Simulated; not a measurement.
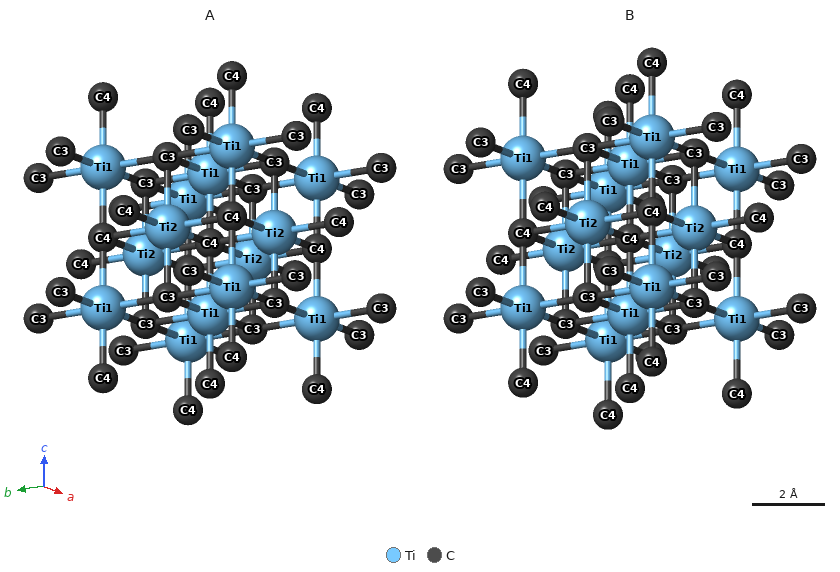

Two geometries of solid TiC (set up in Fm-3m): one is the relaxed structure, the other was perturbed away from it. The picture is a ball-and-stick view of the conventional cell (2 times the calculation's cell), seen from a free direction. Lengths and directions refer to the drawn axes.

Level of theory: DFT PBEsol, scalar-relativistic, plane waves, PAW. (plane-wave cutoff 420 eV; k-point mesh 14 × 14 × 10; occupations gaussian; smearing width 0.1 eV; no spin polarisation)

### Which one is perturbed?

Structure A is the perturbed one. Strain along c alone, −6.0 %, is applied. Symmetry leaves the atoms no freedom, so this is a single point. Energy change: +76.3 meV per atom. The pressure goes from 0.0 to 20.9 GPa. The principal stresses (compression positive) are 46.2 GPa along c and 8.2 GPa across it. All forces vanish by symmetry. Near-neighbour distances before and after: C–Ti 2.147 → 2.018 to 2.147 Å. The space group (tolerance 0.01 Å) goes from Fm-3m (No. 225) to I4/mmm (No. 139).

Of two of the runs behind this (PBEsol single point; inputs of 4 atoms), the shorter took 3 s of wall time and the longer 3.6 s, on one thread (processor not recorded). The program was a development build.
